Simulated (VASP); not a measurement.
## Run report: PtSe$_{2}$, single-point calculation (part 2 of 3)

Continued. System: PtSe$_{2}$ (P-3m1, 6 atoms in the cell). Method: Kohn-Sham DFT of a periodic cell, PBEsol, DFT+U, VASP PAW PBE potentials, recommended, spin-polarised (VASP 6.6.1); cutoff 450 eV, 7×7×4 k-mesh, Gaussian smearing of 0.05 eV, collinear spins. The structure derives from an entry of the Crystallography Open Database.

Geometry of the input (Å; fractional positions):
```
3.7240  0.0000  0.0000
-1.8620  3.2251  5.0620
0.0000  0.0000  10.1240
Pt 0.0000  0.0000  0.0000
Pt 0.0000  0.0000  0.5000
Se 0.3333  0.6667  0.7917
Se 0.6667  0.3333  0.2083
Se 0.3333  0.6667  0.2917
Se 0.6667  0.3333  0.7083
```

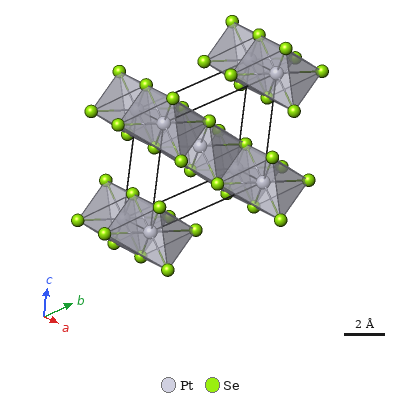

Fig. 1: The input geometry (polyhedral view of the reduced cell, seen slightly off an axis; polyhedra are completed across the faces of the cell).

**Parts of OUTCAR, continued**
```
  o =  0.7159  v =  0.0000  0.0000  0.0000  0.0000  0.0000  0.0000 -0.7998 -0.0011 -0.0000  0.6003      0.0000  0.0000  0.0000  0.0000  0.0000  0.0000  0.0000  0.0000  0.0000  0.0000
  o =  0.7159  v =  0.0000 -0.7997 -0.0011 -0.0000  0.6003  0.0000  0.0000  0.0000  0.0000  0.0000      0.0000  0.0000  0.0000  0.0000  0.0000  0.0000  0.0000  0.0000  0.0000  0.0000
  o =  0.7167  v =  0.0000  0.0000  0.0000  0.0000  0.0000  0.5998  0.0000 -0.0000 -0.8001 -0.0000      0.0000  0.0000  0.0000  0.0000  0.0000  0.0000  0.0000  0.0000  0.0000  0.0000
  o =  0.7167  v =  0.5998  0.0000 -0.0000 -0.8001 -0.0000  0.0000  0.0000  0.0000  0.0000  0.0000      0.0000  0.0000  0.0000  0.0000  0.0000  0.0000  0.0000  0.0000  0.0000  0.0000
  o =  0.9222  v =  0.0000  0.0000  0.0000  0.0000  0.0000  0.0000 -0.0300 -0.9987  0.0000 -0.0418      0.0000  0.0000  0.0000  0.0000  0.0000  0.0000  0.0000  0.0000  0.0000  0.0000
  o =  0.9222  v =  0.0000 -0.0298 -0.9987  0.0000 -0.0416  0.0000  0.0000  0.0000  0.0000  0.0000      0.0000  0.0000  0.0000  0.0000  0.0000  0.0000  0.0000  0.0000  0.0000  0.0000
  o =  0.9255  v =  0.0000  0.0000  0.0000  0.0000  0.0000 -0.0000 -0.5996  0.0514 -0.0000 -0.7987      0.0000  0.0000  0.0000  0.0000  0.0000  0.0000  0.0000  0.0000  0.0000  0.0000
  o =  0.9255  v = -0.0000 -0.5996  0.0512 -0.0000 -0.7987  0.0000  0.0000  0.0000  0.0000  0.0000      0.0000  0.0000  0.0000  0.0000  0.0000  0.0000  0.0000  0.0000  0.0000  0.0000
  o =  0.9255  v =  0.0000  0.0000  0.0000  0.0000  0.0000  0.8001 -0.0000  0.0000  0.5998 -0.0000      0.0000  0.0000  0.0000  0.0000  0.0000  0.0000  0.0000  0.0000  0.0000  0.0000
  o =  0.9255  v =  0.8001 -0.0000  0.0000  0.5998 -0.0000  0.0000  0.0000  0.0000  0.0000  0.0000      0.0000  0.0000  0.0000  0.0000  0.0000  0.0000  0.0000  0.0000  0.0000  0.0000

 number of electron      43.9999999 magnetization       0.0000000

 Free energy of the ion-electron system (eV)
  ---------------------------------------------------
  ext. energy  EPLUGINS =         0.00000000
  ---------------------------------------------------
  free energy    TOTEN  =       -26.38484265 eV

  energy without entropy =      -26.38246695  energy(sigma->0) =      -26.38365480

 E-fermi :   6.1844     XC(G=0): -10.7859     alpha+bet :-11.1849

 val. band max:        6.1546315723   @ k =   0.0000   0.4286   0.5000
 cond. band min:       6.1897001308   @ k =   0.2857   0.2857   0.0000
 fundamental gap:      0.0350685585
 Fermi energy:         6.1843596884

 spin component 1

 k-point     1 :       0.0000    0.0000    0.0000
  band No.  band energies     occupation
      1      -9.3790      1.00000
      2      -7.7324      1.00000
      3      -7.2185      1.00000
      4      -6.5666      1.00000
      5      -1.6206      1.00000
      6      -1.2646      1.00000
      7      -0.5549      1.00000
      8      -0.5542      1.00000
      9      -0.0040      1.00000
     10       0.4466      1.00000
     11       0.9387      1.00000
     12       1.3580      1.00000
     13       1.3593      1.00000
     14       1.7247      1.00000
     15       1.9445      1.00000
     16       2.3914      1.00000
     17       3.0849      1.00000
     18       3.5267      1.00000
     19       4.9645      1.00000
     20       5.2954      1.00000
     21       5.2965      1.00000
     22       6.7308      0.00000
     23       7.1538      0.00000
     24       7.6277      0.00000
     25       7.6278      0.00000
     26       7.6823      0.00000
     27       9.8901      0.00000
     28      10.4558      0.00000
     29      10.8671      0.00000
     30      11.0271      0.00000
     31      13.4608      0.00000
     32      13.6604      0.00000
     33      13.6610      0.00000
     34      15.7117      0.00000

 k-point     2 :       0.1429    0.0000    0.0000
  band No.  band energies     occupation
      1      -9.1531      1.00000
      2      -7.6506      1.00000
      3      -7.3329      1.00000
      4      -6.6858      1.00000
      5      -1.2576      1.00000
      6      -1.0051      1.00000
      7      -0.4046      1.00000
      8      -0.3783      1.00000
      9      -0.2920      1.00000
     10       0.5332      1.00000
     11       1.0760      1.00000
     12       1.2040      1.00000
     13       1.2411      1.00000
     14       1.5093      1.00000
     15       1.9157      1.00000
     16       2.4035      1.00000
     17       2.8063      1.00000
     18       3.4700      1.00000
     19       4.2610      1.00000
     20       4.3605      1.00000
     21       4.9634      1.00000
     22       6.0273      1.00000
     23       7.4876      0.00000
     24       7.4950      0.00000
     25       7.7513      0.00000
     26       7.9496      0.00000
     27      11.0695      0.00000
     28      11.3849      0.00000
     29      11.6138      0.00000
     30      11.9318      0.00000
     31      13.1556      0.00000
     32      14.0973      0.00000
     33      14.3616      0.00000
     34      14.9509      0.00000

 k-point     3 :       0.2857    0.0000    0.0000
  band No.  band energies     occupation
      1      -8.5515      1.00000
      2      -7.5579      1.00000
      3      -7.4433      1.00000
      4      -6.9645      1.00000
      5      -0.9024      1.00000
      6      -0.5626      1.00000
      7      -0.5400      1.00000
      8      -0.0322      1.00000
      9       0.0129      1.00000
     10       0.6838      1.00000
     11       0.7155      1.00000
     12       1.1077      1.00000
     13       1.1216      1.00000
     14       1.1380      1.00000
     15       1.8835      1.00000
     16       2.2422      1.00000
     17       2.8290      1.00000
     18       3.3040      1.00000
     19       3.4741      1.00000
     20       3.8389      1.00000
     21       4.0691      1.00000
     22       4.5986      1.00000
     23       7.4159      0.00000
     24       7.7175      0.00000
     25       7.9341      0.00000
     26       8.1525      0.00000
     27      10.9577      0.00000
     28      12.0251      0.00000
     29      12.6293      0.00000
     30      12.9030      0.00000
     31      13.8927      0.00000
     32      14.3098      0.00000
     33      14.4549      0.00000
     34      14.4918      0.00000

 k-point     4 :       0.4286    0.0000    0.0000
  band No.  band energies     occupation
      1      -7.8309      1.00000
      2      -7.7116      1.00000
      3      -7.3108      1.00000
      4      -7.2498      1.00000
      5      -1.5225      1.00000
      6      -1.0938      1.00000
      7      -0.0899      1.00000
      8       0.1831      1.00000
      9       0.2951      1.00000
     10       0.4623      1.00000
     11       0.9966      1.00000
     12       1.4150      1.00000
     13       1.5490      1.00000
     14       1.7141      1.00000
     15       1.9755      1.00000
     16       2.2804      1.00000
     17       2.3357      1.00000
     18       2.6551      1.00000
     19       3.0529      1.00000
     20       3.3304      1.00000
     21       3.5136      1.00000
     22       4.7457      1.00000
     23       6.8922      0.00000
     24       7.2686      0.00000
     25       7.7874      0.00000
     26       8.5047      0.00000
     27      10.8965      0.00000
     28      10.9672      0.00000
     29      11.2895      0.00000
     30      12.3021      0.00000
     31      13.2794      0.00000
     32      13.6383      0.00000
     33      13.7767      0.00000
     34      15.4831      0.00000

 k-point     5 :       0.0000    0.1429    0.0000
  band No.  band energies     occupation
      1      -9.1531      1.00000
      2      -7.8359      1.00000
      3      -7.4694      1.00000
      4      -6.6857      1.00000
      5      -1.1696      1.00000
      6      -1.0051      1.00000
      7      -0.4040      1.00000
      8      -0.3788      1.00000
      9      -0.0659      1.00000
     10       0.0133      1.00000
     11       1.0389      1.00000
     12       1.2048      1.00000
     13       1.2402      1.00000
     14       1.3022      1.00000
     15       2.2930      1.00000
     16       2.8062      1.00000
     17       3.1030      1.00000
     18       4.1351      1.00000
     19       4.3601      1.00000
     20       4.9640      1.00000
     21       5.0843      1.00000
     22       6.0271      1.00000
     23       7.1534      0.00000
     24       7.1761      0.00000
     25       7.4952      0.00000
     26       7.7515      0.00000
     27      10.6325      0.00000
     28      11.0700      0.00000
     29      11.5604      0.00000
     30      11.6136      0.00000
     31      13.1555      0.00000
     32      14.2817      0.00000
     33      14.3612      0.00000
     34      15.6507      0.00000

 [... the levels of 18 k-points are left out ...]

 k-point    24 :       0.0000    0.1429    0.2500
  band No.  band energies     occupation
      1      -9.3166      1.00000
      2      -7.7443      1.00000
      3      -7.2246      1.00000
      4      -6.7178      1.00000
      5      -1.5725      1.00000
      6      -1.0665      1.00000
      7      -0.5468      1.00000
      8      -0.5407      1.00000
      9       0.0176      1.00000
     10       0.2884      1.00000
     11       1.1861      1.00000
     12       1.3508      1.00000
     13       1.3510      1.00000
     14       1.7164      1.00000
     15       2.0050      1.00000
     16       2.3699      1.00000
     17       3.0957      1.00000
     18       3.4352      1.00000
     19       4.7625      1.00000
     20       5.1578      1.00000
     21       5.2500      1.00000
     22       6.3515      0.00000
     23       7.3279      0.00000
     24       7.6497      0.00000
     25       7.6931      0.00000
     26       7.7949      0.00000
     27      10.0410      0.00000
     28      10.3190      0.00000
     29      10.8618      0.00000
     30      11.2292      0.00000
     31      13.5384      0.00000
     32      13.6685      0.00000
     33      14.2349      0.00000
     34      15.8381      0.00000

 [... further k-points ...]

 spin component 2

 k-point     1 :       0.0000    0.0000    0.0000
  band No.  band energies     occupation
      1      -9.3790      1.00000
      2      -7.7324      1.00000
      3      -7.2185      1.00000
      4      -6.5666      1.00000
      5      -1.6206      1.00000
      6      -1.2646      1.00000
      7      -0.5549      1.00000
      8      -0.5542      1.00000
      9      -0.0040      1.00000
     10       0.4466      1.00000
     11       0.9387      1.00000
     12       1.3580      1.00000
     13       1.3593      1.00000
     14       1.7247      1.00000
     15       1.9445      1.00000
     16       2.3914      1.00000
     17       3.0849      1.00000
     18       3.5267      1.00000
     19       4.9645      1.00000
     20       5.2954      1.00000
     21       5.2965      1.00000
     22       6.7308      0.00000
     23       7.1538      0.00000
     24       7.6277      0.00000
     25       7.6278      0.00000
     26       7.6823      0.00000
     27       9.8901      0.00000
     28      10.4558      0.00000
     29      10.8671      0.00000
     30      11.0271      0.00000
     31      13.4608      0.00000
     32      13.6604      0.00000
     33      13.6610      0.00000
     34      15.7117      0.00000

 k-point     2 :       0.1429    0.0000    0.0000
  band No.  band energies     occupation
      1      -9.1531      1.00000
      2      -7.6506      1.00000
      3      -7.3329      1.00000
      4      -6.6858      1.00000
      5      -1.2576      1.00000
      6      -1.0051      1.00000
      7      -0.4046      1.00000
      8      -0.3783      1.00000
      9      -0.2920      1.00000
     10       0.5332      1.00000
     11       1.0760      1.00000
     12       1.2040      1.00000
     13       1.2411      1.00000
     14       1.5093      1.00000
     15       1.9157      1.00000
     16       2.4035      1.00000
     17       2.8063      1.00000
     18       3.4700      1.00000
     19       4.2610      1.00000
     20       4.3605      1.00000
     21       4.9634      1.00000
     22       6.0273      1.00000
     23       7.4876      0.00000
     24       7.4950      0.00000
     25       7.7513      0.00000
     26       7.9496      0.00000
     27      11.0695      0.00000
     28      11.3849      0.00000
     29      11.6138      0.00000
     30      11.9318      0.00000
     31      13.1556      0.00000
     32      14.0973      0.00000
     33      14.3616      0.00000
     34      14.9509      0.00000

 k-point     3 :       0.2857    0.0000    0.0000
  band No.  band energies     occupation
      1      -8.5515      1.00000
      2      -7.5579      1.00000
      3      -7.4433      1.00000
      4      -6.9645      1.00000
      5      -0.9024      1.00000
      6      -0.5626      1.00000
      7      -0.5400      1.00000
      8      -0.0322      1.00000
      9       0.0129      1.00000
     10       0.6838      1.00000
     11       0.7155      1.00000
     12       1.1077      1.00000
     13       1.1216      1.00000
     14       1.1380      1.00000
     15       1.8835      1.00000
     16       2.2422      1.00000
     17       2.8290      1.00000
     18       3.3040      1.00000
     19       3.4741      1.00000
     20       3.8389      1.00000
     21       4.0691      1.00000
     22       4.5986      1.00000
     23       7.4159      0.00000
     24       7.7175      0.00000
     25       7.9341      0.00000
     26       8.1525      0.00000
     27      10.9577      0.00000
     28      12.0251      0.00000
     29      12.6293      0.00000
     30      12.9030      0.00000
     31      13.8927      0.00000
     32      14.3098      0.00000
     33      14.4549      0.00000
     34      14.4918      0.00000

 k-point     4 :       0.4286    0.0000    0.0000
  band No.  band energies     occupation
      1      -7.8309      1.00000
      2      -7.7116      1.00000
      3      -7.3108      1.00000
      4      -7.2498      1.00000
      5      -1.5225      1.00000
      6      -1.0938      1.00000
      7      -0.0899      1.00000
      8       0.1831      1.00000
      9       0.2951      1.00000
     10       0.4623      1.00000
     11       0.9966      1.00000
     12       1.4150      1.00000
     13       1.5490      1.00000
     14       1.7141      1.00000
     15       1.9755      1.00000
     16       2.2804      1.00000
     17       2.3357      1.00000
     18       2.6551      1.00000
     19       3.0529      1.00000
     20       3.3304      1.00000
     21       3.5136      1.00000
     22       4.7457      1.00000
     23       6.8922      0.00000
     24       7.2686      0.00000
     25       7.7874      0.00000
     26       8.5047      0.00000
     27      10.8965      0.00000
     28      10.9672      0.00000
     29      11.2895      0.00000
     30      12.3021      0.00000
     31      13.2794      0.00000
     32      13.6383      0.00000
     33      13.7767      0.00000
     34      15.4831      0.00000

 k-point     5 :       0.0000    0.1429    0.0000
  band No.  band energies     occupation
      1      -9.1531      1.00000
      2      -7.8359      1.00000
      3      -7.4694      1.00000
      4      -6.6857      1.00000
      5      -1.1696      1.00000
      6      -1.0051      1.00000
      7      -0.4040      1.00000
      8      -0.3788      1.00000
      9      -0.0659      1.00000
     10       0.0133      1.00000
     11       1.0389      1.00000
     12       1.2048      1.00000
     13       1.2402      1.00000
     14       1.3022      1.00000
     15       2.2930      1.00000
     16       2.8062      1.00000
     17       3.1030      1.00000
     18       4.1351      1.00000
     19       4.3601      1.00000
     20       4.9640      1.00000
     21       5.0843      1.00000
     22       6.0271      1.00000
     23       7.1534      0.00000
     24       7.1761      0.00000
     25       7.4952      0.00000
     26       7.7515      0.00000
     27      10.6325      0.00000
     28      11.0700      0.00000
     29      11.5604      0.00000
     30      11.6136      0.00000
     31      13.1555      0.00000
     32      14.2817      0.00000
     33      14.3612      0.00000
     34      15.6507      0.00000

 [... the levels of 18 k-points are left out ...]

 k-point    24 :       0.0000    0.1429    0.2500
  band No.  band energies     occupation
      1      -9.3166      1.00000
      2      -7.7443      1.00000
      3      -7.2246      1.00000
      4      -6.7178      1.00000
      5      -1.5725      1.00000
      6      -1.0665      1.00000
      7      -0.5468      1.00000
      8      -0.5407      1.00000
      9       0.0176      1.00000
     10       0.2884      1.00000
     11       1.1861      1.00000
     12       1.3508      1.00000
     13       1.3510      1.00000
     14       1.7164      1.00000
     15       2.0050      1.00000
     16       2.3699      1.00000
     17       3.0957      1.00000
     18       3.4352      1.00000
     19       4.7625      1.00000
     20       5.1578      1.00000
     21       5.2500      1.00000
     22       6.3515      0.00000
     23       7.3279      0.00000
     24       7.6497      0.00000
     25       7.6931      0.00000
     26       7.7949      0.00000
     27      10.0410      0.00000
     28      10.3190      0.00000
     29      10.8618      0.00000
     30      11.2292      0.00000
     31      13.5384      0.00000
     32      13.6685      0.00000
     33      14.2349      0.00000
     34      15.8381      0.00000

 [... further k-points ...]

 [bands above 34 left out]

------------------------ aborting loop because EDIFF is reached ----------------------------------------

  FORCE on cell =-STRESS in cart. coord.  units (eV):
  Direction    XX          YY          ZZ          XY          YZ          ZX
  --------------------------------------------------------------------------------------
  -------------------------------------------------------------------------------------
  Total       -0.1489924     -0.2473844     -0.3985952      0.0000000     -0.0052862      0.0000000
  in kB       -1.9632364     -3.2597236     -5.2521914      0.0000000     -0.0696549      0.0000000
  external PRESSURE =      -3.4917171 kB  Pullay stress =       0.0000000 kB

 VOLUME and BASIS-vectors are now :
 -----------------------------------------------------------------------------
  energy-cutoff  :      450.00
  volume of cell :      121.59
      direct lattice vectors                 reciprocal lattice vectors
     3.724000290  0.000000000  0.000000000     0.268528443  0.155034969  0.000000000
    -1.862000150  3.225078860  5.061999580     0.000000000  0.310069937  0.000000000
     0.000000000  0.000000000 10.123999160     0.000000000 -0.155034969  0.098775196

 POSITION                                       TOTAL-FORCE (eV/Angst)
 -----------------------------------------------------------------------------------
      0.00000      0.00000      0.00000         0.000000     -0.000000      0.000000
      0.00000      0.00000      5.06200         0.000000     -0.000000      0.000000
     -0.00000      2.15005     11.38950         0.000000     -0.002869      0.127293
      1.86200      1.07503      3.79650        -0.000000      0.002869     -0.127293
     -0.00000      2.15005      6.32750         0.000000     -0.002869      0.127293
      1.86200      1.07503      8.85850        -0.000000      0.002869     -0.127293
 -----------------------------------------------------------------------------------
    total drift:                                0.000000      0.000000     -0.000000

  FREE ENERGIE OF THE ION-ELECTRON SYSTEM (eV)
  ---------------------------------------------------
  free  energy   TOTEN  =       -26.3848426487 eV

  energy  without entropy=      -26.3824669456  energy(sigma->0) =      -26.38365480

 total charge

# of ion       s       p       d       tot
------------------------------------------
    1        0.661   0.696   8.349   9.706
    2        0.661   0.696   8.349   9.706
    3        1.487   2.217   0.066   3.769
    4        1.487   2.217   0.066   3.769
    5        1.487   2.217   0.066   3.769
    6        1.487   2.217   0.066   3.769
--------------------------------------------------
tot          7.269  10.259  16.961  34.490

 magnetization (x)

# of ion       s       p       d       tot
------------------------------------------
    1       -0.000  -0.000  -0.000  -0.000
    2        0.000   0.000   0.000   0.000
    3        0.000  -0.000   0.000  -0.000
    4        0.000  -0.000   0.000  -0.000
    5       -0.000   0.000  -0.000   0.000
    6       -0.000   0.000  -0.000   0.000
--------------------------------------------------
tot          0.000   0.000   0.000   0.000
```

The PBEsol+U single point behind this (6 atoms in its input) took 22 min of wall time on one MPI rank of AMD EPYC 7R43 (Zen 3). The command was `mpirun -np 1 vasp_std > vasp.out`. The host was shared with other jobs.
